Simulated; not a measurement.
Zr₂Au: several calculations on one system

**1. Relaxation**

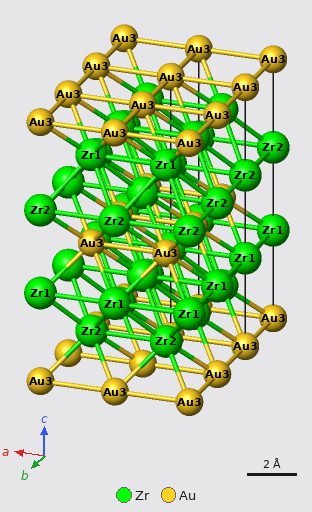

This is the input geometry for a relaxation of crystalline Zr2Au (set up in I4/mmm). Style: ball-and-stick. Shown: the conventional cell (2 times the calculation's cell), repeated 2 × 3 × 1 with one cell outlined, from a free direction. Lengths and directions refer to the drawn axes.

Method: DFT r2SCAN, scalar-relativistic, plane waves, PAW.

Input
```yaml
crystal:
  lattice:
    - [-1.636, 1.636, 5.75]
    - [1.636, -1.636, 5.75]
    - [1.636, 1.636, -5.75]
  atoms:
    - { symbol: Zr, position: [0.34, 0.34, 0.0] }
    - { symbol: Zr, position: [0.66, 0.66, 0.0] }
    - { symbol: Au, position: [0.0, 0.0, 0.0] }
basis:
  ecutwfc: 500
kpoints:
  mp_grid: { grid: [18, 18, 18] }
hamiltonian:
  xc: r2scan
scf:
  occupations: { method: gaussian, width: 0.1 }
output:
  forces: true
  stress: true
  eigenvalues: true
relax:
  adjacent_minimum: "off"
  f_tol: 0.005
  max_steps: 80
  cell: { stress_tol: 0.05 }
```

Command:
```bash
dft run input.yaml --threads 1 --pin off --max-ram 2560MiB --backend cpu --events-out ev --progress --plain --runs-dir out
```

### Predict the outcome.

The energy falls by 7.7 meV per atom in 3 accepted moves (5 points after the start). The largest force component goes from 0.0075 to 0.00042 eV/Å. Pressure: 4.02 GPa at the start and 0.02 GPa at the end. The line search rejected the trial step at point 1 of the run, counted from 0. At 1 point the geometry stayed and the basis and grid were re-selected for the new cell (energy shift of 0.4 meV per atom at most each time). No atom moves by more than 0.005 Å relative to the cell. Cell: a = b 3.272 → 3.297 Å (+0.8 %), c 11.500 → 11.666 Å (+1.4 %). Volume +3.0 %. Near-neighbour distances that change, for instance: Zr1–Zr2 3.104 → 3.139 Å, Zr1–Au3 2.956 → 2.986 Å, Zr1–Zr1 3.272 → 3.297 Å, Au3–Au3 3.272 → 3.297 Å. The space group stays I4/mmm (No. 139). The run took 3.9 min on 1 thread of Intel(R) Xeon(R) 6975P-C (Granite Rapids) (shared host), peak memory 1.2 GiB.

After the run, drawn alike:

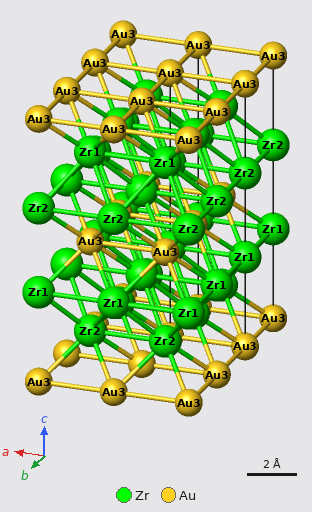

**2. A change**

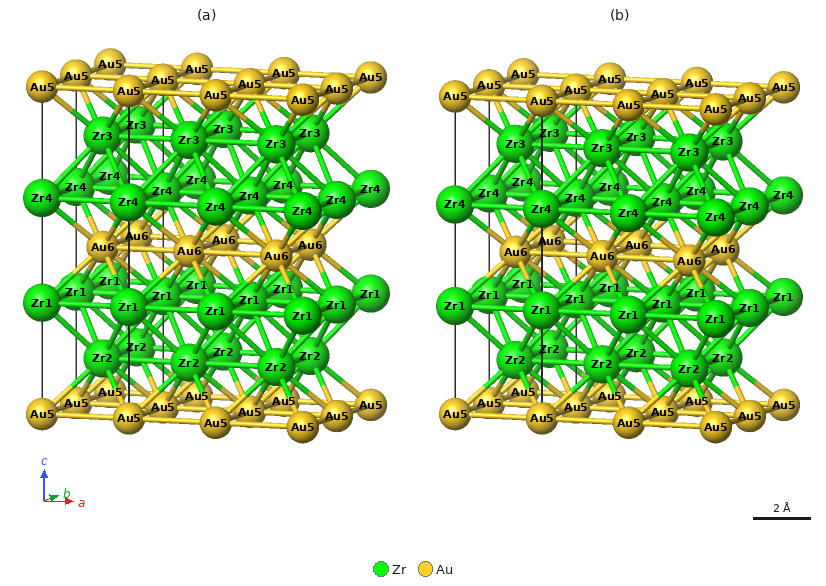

Left: crystalline Zr₂Au (set up in I4/mmm). Right: the same structure after one change, at the same scale. Style: ball-and-stick. Shown: the cell of the calculation, repeated 3 × 2 × 1 with one cell outlined, slightly off an axis.

Level of theory: DFT r2SCAN, scalar-relativistic, plane waves, PAW. (plane-wave cutoff 500 eV; k-point mesh 12 × 12 × 4; occupations gaussian; smearing width 0.1 eV; no spin polarisation)

**What distinguishes the right structure from the left one?**

Strain along c alone, −3.0 %, is applied. The other axes are held and the atoms relaxed.

**How do the computed properties respond?**

Energy change: +10.1 meV per atom. Pressure: 0.1 GPa before, 4.2 GPa after. The principal stresses (compression positive) are 5.1 GPa along c and 3.7 GPa across it. The drawn cell changes as follows: a = b unchanged at 3.297 Å, c 11.666 → 11.316 Å (−3.0 %); the volume changes by −3.0 %. No atom moves by more than 0.005 Å relative to the cell. Some distances before and after: Zr–Zr 3.139 → 3.098 Å, Au–Zr 2.986 → 2.950 Å. The space group stays I4/mmm (No. 139).

**3. Series**

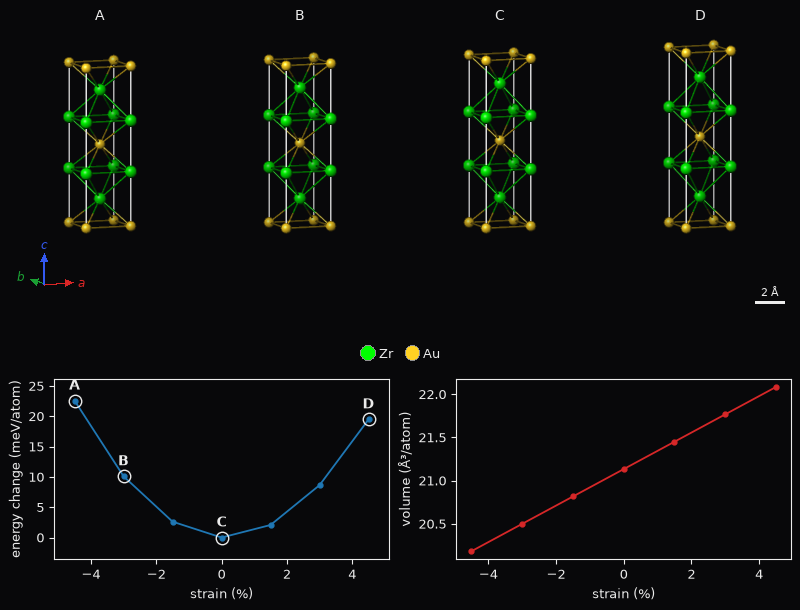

Members of a series of calculations on a crystal of Zr$_{2}$Au (set up in I4/mmm), marked on the first curve. The picture is a ball-and-stick view of the cell of the calculation, seen slightly off an axis.

Computed with an electronic-structure code, DFT r2SCAN, scalar-relativistic, plane waves, PAW. Settings: plane-wave cutoff 500 eV; k-point mesh 12 × 12 × 4; occupations gaussian; smearing width 0.1 eV; no spin polarisation.

Which kind of strain is it, and how does the structure respond?

Strain along c alone, the other axes held, atoms relaxed. A (strain −4.5 %): energy change 22.6 meV/atom, volume 20.18 Å³ per atom. B (strain −3.0 %): energy change 10.1 meV/atom, volume 20.50 Å³ per atom. C (strain 0.0 %): energy change 0.0 meV/atom, volume 21.13 Å³ per atom. D (strain 4.5 %): energy change 19.5 meV/atom, volume 22.08 Å³ per atom. The rest compares A with D. Cell: a = b unchanged at 3.297 Å, c 11.141 → 12.191 Å (+9.4 %). Volume +9.4 %. Near-neighbour distances before and after: Zr–Zr 3.076 → 3.201 Å, Au–Zr 2.934 → 3.040 Å.
